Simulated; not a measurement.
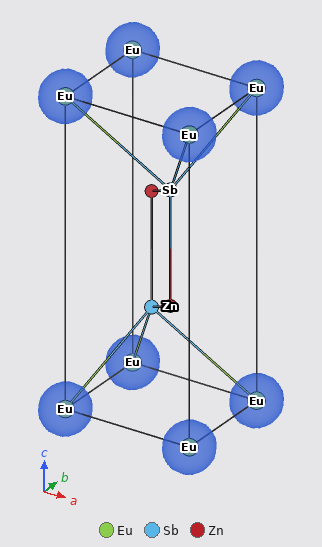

The picture shows: EuZn₂Sb₂. Isosurface of the spin density (up minus down) at +1.5 e/Å³ (blue), seen slightly off an axis. Sticks mark near contacts.

Space group P-3m1; a cell that goes back to a database of computed crystals (as listed there, or changed since), not necessarily the ambient phase; no Hubbard U on the f states and no spin–orbit coupling; spin-polarised.

These are results of Kohn-Sham DFT of a periodic cell, PBE, built-in PAW, not measurements.

Core electrons are frozen (PAW), and the valence fields are smoothed inside the atomic spheres.

Question: Which atoms carry the moments, and with what signs?

Answer: The largest spin moments sit on Eu: +6.8 μB in one cell of 5 atoms: parallel main moments, as the calculation's own cell holds one site of this kind. The cell of the calculation (5 atoms) carries 7.0 μB of net spin moment.

Cost: the PBE single point behind this (5 atoms in its input) took 14 s of wall time on 2 threads of Intel Xeon Platinum 8488C (Sapphire Rapids), with a peak memory of 0.69 GiB. The host was shared with other jobs. The program was a development build.
